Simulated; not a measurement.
**Geometry relaxation of Mo₆Si (part 2 of 2)**

Mo₆Si (slab, 7 atoms in the cell); DFT PBEsol, scalar-relativistic, plane waves, PAW, PAW set soft_1, no spin polarisation; cutoff 420 eV, 6×6×1 k-mesh, Gaussian smearing of 0.1 eV. The structure derives from an entry of the Crystallography Open Database. The input holds or restrains some coordinates.

Geometry of the input (Å; fractional positions):
```
4.4257  0.0000  0.0000
-2.2128  3.8328  0.0000
0.0000  0.0000  19.7248
Mo 0.6667  0.3333  0.2028
Mo 0.3333  0.6667  0.2486
Mo 0.0000  0.0000  0.2944
Mo 0.6667  0.3333  0.3368
Mo 0.3333  0.6667  0.3772
Mo 0.0000  0.0000  0.4170
Si 0.6667  0.3333  0.4464
```

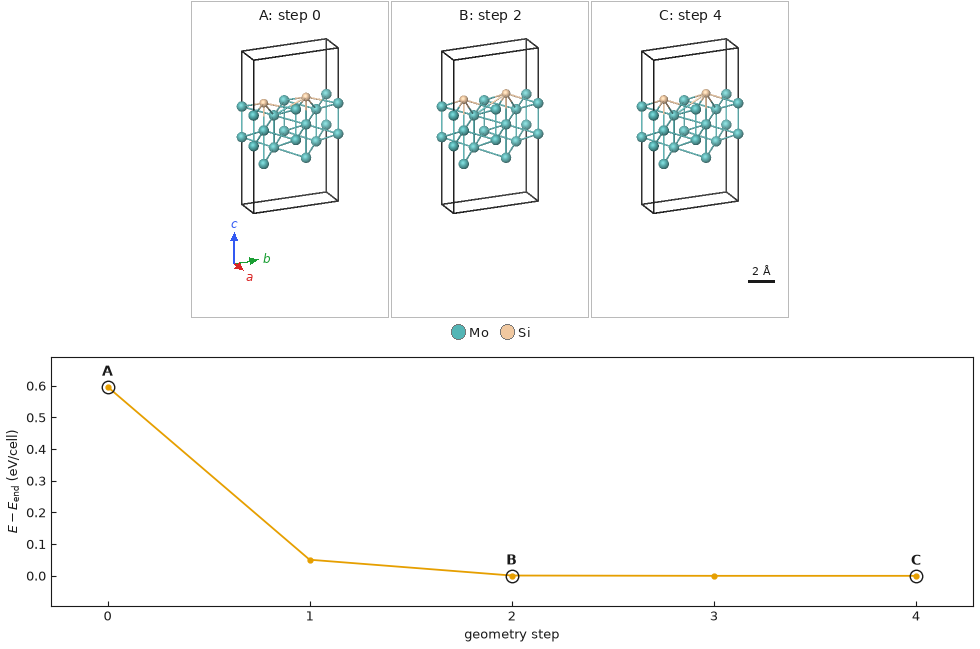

**Figure 1.** Frames of the restrained relaxation (ball-and-stick view of the 1 × 2 repeat of the cell, with the vacuum cut short, seen slightly off an axis) above the curves, on which the letters mark them (the first geometry is step 0 here and step 1 in the log).

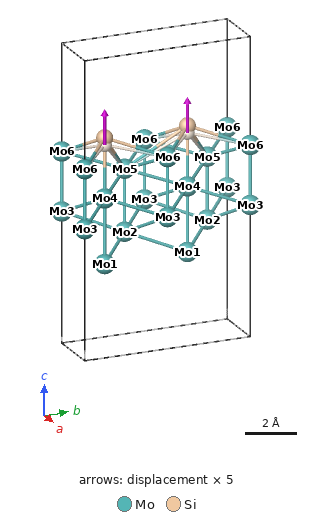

**Figure 2.** Start (faint) and end (solid) with the displacements as pink arrows, magnified 5 times (ball-and-stick view of the 1 × 2 repeat of the cell, with the vacuum cut short, seen slightly off an axis). The energy falls by 0.597 eV per cell of the calculation in 4 geometry steps. The largest force component left free by the constraints goes from 4.8 to 0.0011 eV/Å. The atom that moves furthest is Si7 (0.29 Å). Mo stays in place. The cell doesn't change. Among the contacts that change: Mo4–Si7 2.161 → 2.450 Å, Mo5–Si7 2.896 → 3.043 Å, Mo6–Si7 2.620 → 2.699 Å. (Atoms are counted from 1 in the order of the input.)

```
WARN: The output density's exchange-correlation potential varies sharply where the density is thin. Do not read a vacuum level from v_tot or v_xc, or from such a field of the output density. On a cell that repeats whose density bears no net charge and no dipole along the vacuum's axis use v_es (v_loc + v_h of the components); under efield.dipole_correction with no amplitude use v_es + v_field, which holds any external_charges[].barrier, or the levels of the report's work_function block, which leave it out; under a non-zero efield.amplitude the vacuum is tilted and has no level; on a cell that repeats and bears such a dipole with no correction it is tilted too, and efield.dipole_correction with no amplitude gives each side of its ramp a level where efield: is served; in a cell that repeats whose density bears a net charge (total_charge, or a fill off its count) it is curved and has none; of a slab under crystal.periodic whose density bears no net charge use v_es, which has a level on each side, short of where the two are joined; of another it falls or rises all the way out and has none; of a slab beside external_charges read slab_vacuum_level instead, which it has where they leave it neutral. The grid or the basis barely resolves most such structure, and the values can differ between equally converged runs; as a rule a tighter scf.convergence.dr2_threshold does not remove it. Where the density itself ripples (under the LDA too) a higher basis.ecutwfc lessens it. The files hold the spikes' plane waves up to the density's cutoff. Files: v_tot_of_output_density and the like, and their columns of v_z.tsv (output.write_potential); v_xc_of_output_density and the like, and their columns of v_comp_z.tsv (output.write_potential_components). Measured: with its Gaussian average of σ = 0.25 Å subtracted twice, the exchange-correlation potential is over 0.1 eV at 89 of the grid points where the equally averaged density (valence and model cores) is under 1e-3 e/Å³, and 0.205 eV at the most among them, at an averaged density of 2.7e-8 e/Å³. The input density's (outcome.potential() and, of a run that writes arrays, v_tot and v_xc) is over 0.1 eV, so measured, at 2 points of its own thin density, 0.124 eV at the most. See output.write_potential in the manual, Limitations
SCF converged after 3 iterations
Free energy (F): -30000.670589 eV
Harris-Foulkes:  -30000.670589 eV  (|F-HF|=1.63e-8)
Internal energy: -30000.630986 eV  (E = F + TS)
E sigma→0 (E₀):  -30000.650788 eV
Entropy (-TS):   -0.039603 eV (-5.658 meV/atom)
Fermi energy:    3.418209 eV
Dipole field:    D = -0.080082 V/Å  (p = -0.148073 e·Å, saw-weighted, corrected)
Work function:   Φ+ = 5.0891 eV   Φ− = 3.5095 eV
Levels:          The Fermi level and band energies are counted from a zero that moves with the ramp; work functions are not
--- Per-component energies (eV) ---
  E_band       = -1795.466738
  E_kinetic    = 2574.521986
  E_local      = -75720.012744  (includes V_loc(G=0)·N_el)
  E_nonlocal   = 931.111957
  E_hartree    = 36373.452667
  E_xc         = -1102.310783
  E_vxc        = -1356.563531  (∫ρ·V_xc dr)
  E_paw        = -19425.928720  (= ΣΔE_a)
  E_vpaw       = -970.771129  (= ΣTr[D̂ρ^β])
  E_aug_tail   = 0.000321  (compensation charges beyond the density's cutoff)
  E_efield     = 0.005929  (sawtooth field / dipole correction)
  E_vefield    = -0.690303  (∫n·V_field dr)
  E_ewald      = 26367.241041
  E_core_change = 1.287360  (= ΣΔE_core)
  E_smearing   = -0.039603  (= −TS)
  E_closure    = -0.000000  (closes the sum)
  Σ components = -30000.670589   (vs F -30000.670589, Δ=0.00e0)
--- Forces (eV/Å), atoms counted from 1 ---
  atom   1  Mo    -0.00000000    -0.00000000     2.34248427
  atom   2  Mo     0.00000000     0.00000000    -1.02852227
  atom   3  Mo     0.00000000     0.00000000    -1.95082740
  atom   4  Mo    -0.00000000    -0.00000000    -3.06604527
  atom   5  Mo    -0.00000000    -0.00000000     2.31420479
  atom   6  Mo     0.00000000     0.00000000     1.38982167
  atom   7  Si     0.00000000     0.00000000    -0.00112061
  max |Σ_I F_I| component: 4.83e-6 eV/Å
--- Band table (eV; the first three rows and the last of 7) ---
  k-point 0: bands = ["-57.6460", "-57.4084", "-57.3232", "-57.2976", "-57.1428", "-57.0147", "-32.0788", "-32.0289", "-32.0289", "-31.9838", "-31.9316", "-31.9316", "-31.8310", "-31.6212", "-31.6212", "-31.2835", "-31.2835", "-31.2621", "-31.0664", "-30.9534", "-30.9534", "-30.8740", "-30.8740", "-30.7439", "-5.0004", "-2.1247", "-1.6360", "-1.6360", "0.1724", "0.2334", "0.2334", "0.3562", "0.3562", "0.4621", "0.7307", "0.7307", "0.8146", "1.8679", "1.8679", "1.9359", "2.1559", "2.1559", "2.6310", "3.8111", "3.9873", "3.9873", "4.6474", "4.6474", "4.9922", "4.9922", "5.3036", "5.5162", "5.5162"]
  k-point 1: bands = ["-57.6222", "-57.4077", "-57.3308", "-57.2976", "-57.1539", "-57.0218", "-32.1831", "-32.1729", "-32.0763", "-32.0052", "-31.8617", "-31.8182", "-31.7455", "-31.5957", "-31.5447", "-31.2777", "-31.2627", "-31.2388", "-31.0723", "-30.9954", "-30.9543", "-30.9332", "-30.8735", "-30.7332", "-4.7773", "-1.9531", "-1.4317", "-1.4170", "-0.6297", "-0.2306", "0.0267", "0.2621", "0.6263", "0.6500", "0.8346", "0.8714", "1.4089", "1.8065", "1.8197", "2.3237", "2.4210", "2.4311", "2.7544", "3.4130", "3.6463", "3.9204", "4.5123", "4.5897", "4.7869", "4.8218", "5.2982", "5.4596", "5.7243"]
  k-point 2: bands = ["-57.5597", "-57.4199", "-57.3574", "-57.2816", "-57.1825", "-57.0360", "-32.3255", "-32.2808", "-32.0784", "-31.9818", "-31.8913", "-31.8036", "-31.5542", "-31.4913", "-31.4191", "-31.3606", "-31.2341", "-31.2230", "-31.1610", "-31.0201", "-30.9641", "-30.9491", "-30.8697", "-30.7221", "-4.3325", "-1.6397", "-1.2124", "-0.8287", "-0.8099", "-0.4955", "0.0083", "0.1519", "0.6324", "0.6455", "0.7918", "1.0009", "1.4626", "1.5737", "1.7670", "2.2692", "2.7187", "2.8520", "3.0376", "3.0978", "3.4378", "3.9433", "4.2248", "4.4285", "4.7202", "4.9384", "5.1300", "5.3058", "5.4919"]
  k-point 6: bands = ["-57.4756", "-57.4266", "-57.4207", "-57.2357", "-57.2339", "-57.0467", "-32.3219", "-32.2592", "-32.1303", "-32.0351", "-31.9102", "-31.8207", "-31.5748", "-31.5171", "-31.3808", "-31.2843", "-31.2163", "-31.1887", "-31.1418", "-31.0211", "-30.9608", "-30.9368", "-30.9099", "-30.7072", "-4.1005", "-0.9926", "-0.9632", "-0.9035", "-0.8616", "-0.6102", "-0.0524", "0.7102", "0.7341", "1.0617", "1.0919", "1.2318", "1.3804", "1.4647", "1.6649", "1.7454", "2.1673", "2.2329", "2.8115", "3.1160", "3.9010", "3.9155", "4.1250", "4.1872", "4.3361", "4.4579", "4.8333", "5.1095", "5.3525"]
--- Relaxed structure (5 steps of the walk, 5 accepted, 0 SCFs on fresh bases) ---
  F+E_penalty+E_count = -30000.67058938 eV   max|allowed force component| = 1.121e-3 eV/Å
  atoms:
    - { symbol: Mo, position: [0.6666666666666667, 0.33333333333333337, 0.20279070809999997] }
    - { symbol: Mo, position: [0.33333333333333326, 0.6666666666666669, 0.2485904153] }
    - { symbol: Mo, position: [-9.251858538569899e-17, 5.286776307661909e-18, 0.29439012249999996] }
    - { symbol: Mo, position: [0.6666666666666667, 0.33333333333333337, 0.3368101115] }
    - { symbol: Mo, position: [0.33333333333333326, 0.6666666666666669, 0.3772266202999999] }
    - { symbol: Mo, position: [-9.251858538569899e-17, 5.286776307661909e-18, 0.4169767141] }
    - { symbol: Si, position: [0.6666666666666667, 0.33333333333333337, 0.4610168082464465] }
```

Trajectory as extended XYZ (Å, eV, eV/Å), 5 frames, from step=1 to step=5:
```
7
Lattice="4.4257 0.0000 0.0000 -2.2128 3.8328 0.0000 0.0000 0.0000 19.7248" Properties=species:S:1:pos:R:3:forces:R:3 step=1 energy=-30000.07350
Mo    2.2128    1.2776    4.0000    0.0000   0.0000   2.2487
Mo    0.0000    2.5552    4.9034    0.0000   0.0000  -1.0330
Mo    0.0000    0.0000    5.8068    0.0000   0.0000  -2.1298
Mo    2.2128    1.2776    6.6435    0.0000   0.0000  -7.0913
Mo    0.0000    2.5552    7.4407    0.0000   0.0000   2.0417
Mo    0.0000    0.0000    8.2248    0.0000   0.0000   1.1454
Si    2.2128    1.2776    8.8048    0.0000   0.0000   4.8164
7
Lattice="4.4257 0.0000 0.0000 -2.2128 3.8328 0.0000 0.0000 0.0000 19.7248" Properties=species:S:1:pos:R:3:forces:R:3 step=2 energy=-30000.61968
Mo    2.2128    1.2776    4.0000    0.0000   0.0000   2.3309
Mo    0.0000    2.5552    4.9034    0.0000   0.0000  -1.0440
Mo    0.0000    0.0000    5.8068    0.0000   0.0000  -1.9986
Mo    2.2128    1.2776    6.6435    0.0000   0.0000  -3.9726
Mo    0.0000    2.5552    7.4407    0.0000   0.0000   2.2411
Mo    0.0000    0.0000    8.2248    0.0000   0.0000   1.3040
Si    2.2128    1.2776    8.9998    0.0000   0.0000   1.1399
7
Lattice="4.4257 0.0000 0.0000 -2.2128 3.8328 0.0000 0.0000 0.0000 19.7248" Properties=species:S:1:pos:R:3:forces:R:3 step=3 energy=-30000.66964
Mo    2.2128    1.2776    4.0000    0.0000   0.0000   2.3415
Mo    0.0000    2.5552    4.9034    0.0000   0.0000  -1.0321
Mo    0.0000    0.0000    5.8068    0.0000   0.0000  -1.9570
Mo    2.2128    1.2776    6.6435    0.0000   0.0000  -3.1782
Mo    0.0000    2.5552    7.4407    0.0000   0.0000   2.3055
Mo    0.0000    0.0000    8.2248    0.0000   0.0000   1.3778
Si    2.2128    1.2776    9.0801    0.0000   0.0000   0.1422
7
Lattice="4.4257 0.0000 0.0000 -2.2128 3.8328 0.0000 0.0000 0.0000 19.7248" Properties=species:S:1:pos:R:3:forces:R:3 step=4 energy=-30000.67059
Mo    2.2128    1.2776    4.0000    0.0000   0.0000   2.3424
Mo    0.0000    2.5552    4.9034    0.0000   0.0000  -1.0286
Mo    0.0000    0.0000    5.8068    0.0000   0.0000  -1.9508
Mo    2.2128    1.2776    6.6435    0.0000   0.0000  -3.0660
Mo    0.0000    2.5552    7.4407    0.0000   0.0000   2.3143
Mo    0.0000    0.0000    8.2248    0.0000   0.0000   1.3898
Si    2.2128    1.2776    9.0935    0.0000   0.0000  -0.0012
7
Lattice="4.4257 0.0000 0.0000 -2.2128 3.8328 0.0000 0.0000 0.0000 19.7248" Properties=species:S:1:pos:R:3:forces:R:3 step=5 energy=-30000.67059
Mo    2.2128    1.2776    4.0000    0.0000   0.0000   2.3425
Mo    0.0000    2.5552    4.9034    0.0000   0.0000  -1.0285
Mo    0.0000    0.0000    5.8068    0.0000   0.0000  -1.9508
Mo    2.2128    1.2776    6.6435    0.0000   0.0000  -3.0660
Mo    0.0000    2.5552    7.4407    0.0000   0.0000   2.3142
Mo    0.0000    0.0000    8.2248    0.0000   0.0000   1.3898
Si    2.2128    1.2776    9.0935    0.0000   0.0000  -0.0011
```

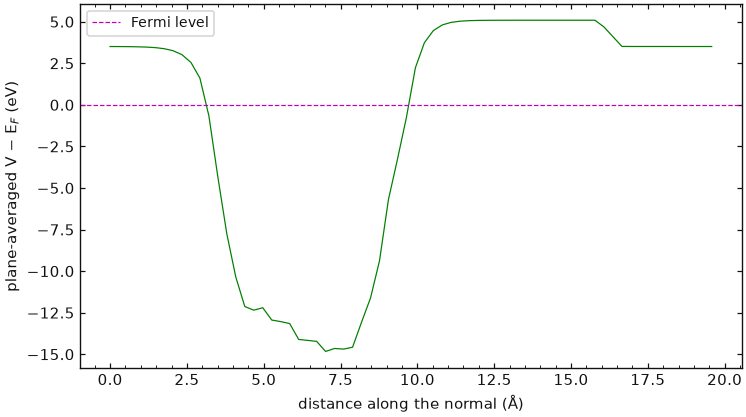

**Figure 3.** Plane average of the electrostatic potential energy of an electron across the cell, from the Fermi level. The vacuum level lies 5.09 eV above the Fermi level on the upper side and 3.51 eV on the lower.

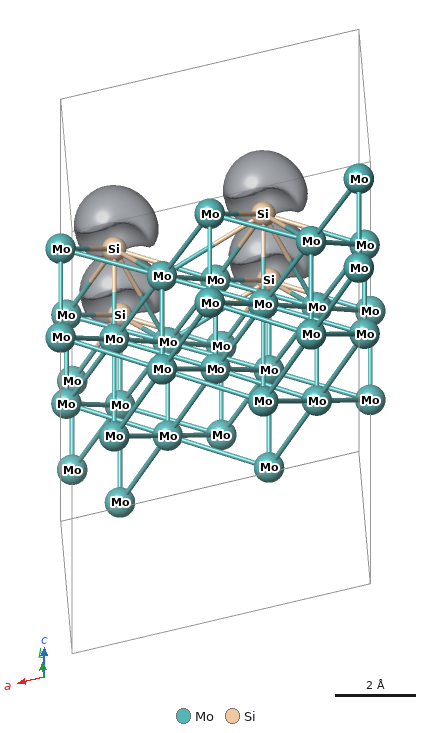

**Figure 4.** Isosurface of the electron localisation function at 0.8 (grey), seen at an oblique angle. Only the valence region is drawn (cores and ρ < 0.01 e/Å³ removed). Sticks mark near contacts. Profiles from the grid: Mo–Mo (2.42 Å): the ELF is about 0.40 at the midpoint (no shared electron pair). Si–Mo (2.45 Å): the ELF is about 0.35 at the midpoint. In a PAW calculation such maps are meaningful between the atoms, not at the nuclei.

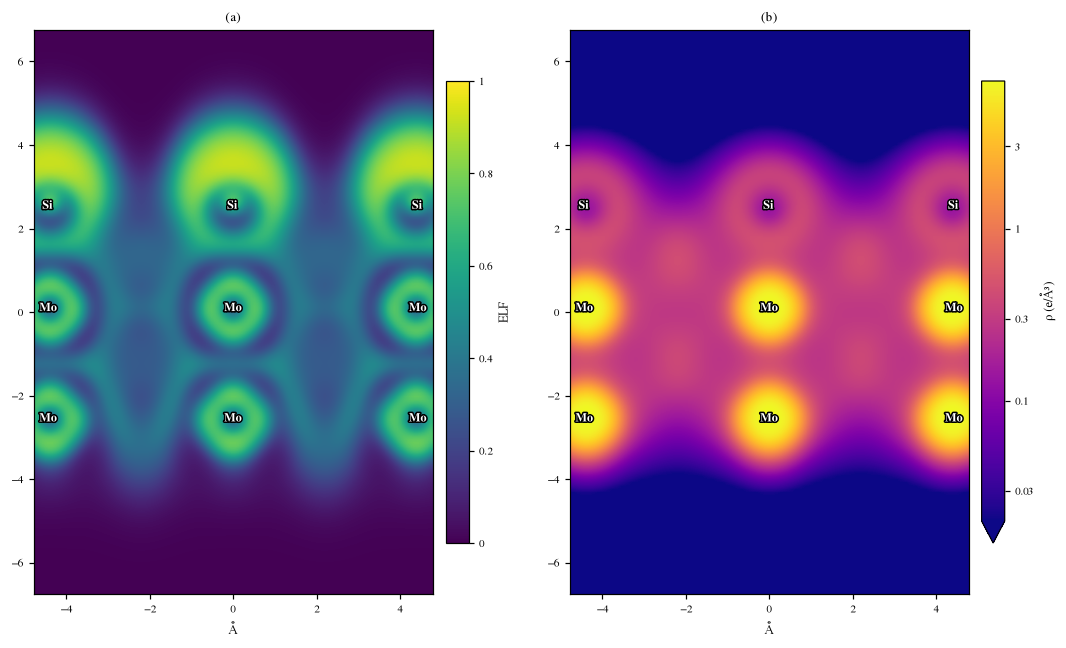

**Figure 5.** (a) ELF; (b) valence pseudo-density on the (11̄0) plane of the calculation cell, a cut from vacuum to vacuum. The section cuts through Mo and Si sites. Si–Mo (2.45 Å): ρ at the midpoint is about 0.49 e/Å³; the ELF is about 0.35 at the midpoint. Mo–Mo (2.64 Å): ρ is about 0.47 e/Å³ halfway; the ELF is about 0.35 at the midpoint; no localised pair between them. The density dies away to nearly zero in the vacuum. The strong features right at Mo lie inside the PAW spheres (semicore, d or f shells) and say nothing about bonding.

Key numbers:

| quantity | value |
| --- | --- |
| outcome | converged under the restraints of the input |
| electrons treated | 88 |
| free energy | −30000.6706 eV |
| work function, top face | 5.09 eV |
| work function, bottom face | 3.51 eV |
| Fermi energy | 3.418 eV |
| gap on the k-point mesh | none (metallic) |
| final volume | 334.58 Å³ |
| work function (upper face) | 5.09 eV |
| largest force (length of the vector) at the end, held atoms and coordinates included | 3.066 eV/Å |
| wall time | 61 s |
| peak memory | 0.49 GiB |

Remarks:

The program warns: the PAW datasets were made with another functional; the exchange-correlation potential is rough where the density is thin.

Hardware: one thread of Arm Neoverse V2. The host was shared with other jobs. The program was a development build.
